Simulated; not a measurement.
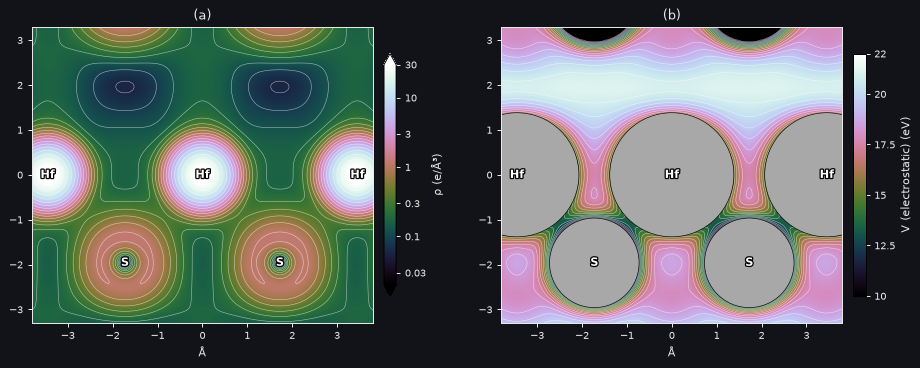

The picture shows: HfS. (a) valence electron density; (b) electrostatic potential energy of an electron on the (110) plane of the conventional cell. Grey discs cover the atomic cores in the potential map.

Space group P-6m2; a generated structure, not necessarily the stable one.

The calculation used DFT PBE, scalar-relativistic, plane waves, PAW.

In a PAW calculation such maps are meaningful between the atoms, not at the nuclei.

```
CELL_PARAMETERS angstrom
3.39773 0.00000 0.00000
-1.69887 2.94252 0.00000
0.00000 0.00000 3.45217
ATOMIC_POSITIONS crystal
Hf 0.66667 0.33333 0.50000
S 0.33333 0.66667 0.00000
```

Question: What does the map show?

Answer:
- The section cuts through Hf and S sites.
- Hf–S (2.61 Å): the density is about 0.36 e/Å³ at the midpoint.
- Between the atoms the lowest density in this plane is 0.06 e/Å³.
- Outside the cores the potential energy rises away from the atoms and is highest about 2.0 Å from the nearest atoms; its zero is arbitrary.

The PBE cell relaxation behind this (2 atoms in its input) took 36 s of wall time on 3 threads of Arm Neoverse V1, with a peak memory of 0.55 GiB. The host was shared with other jobs. The program was a development build.
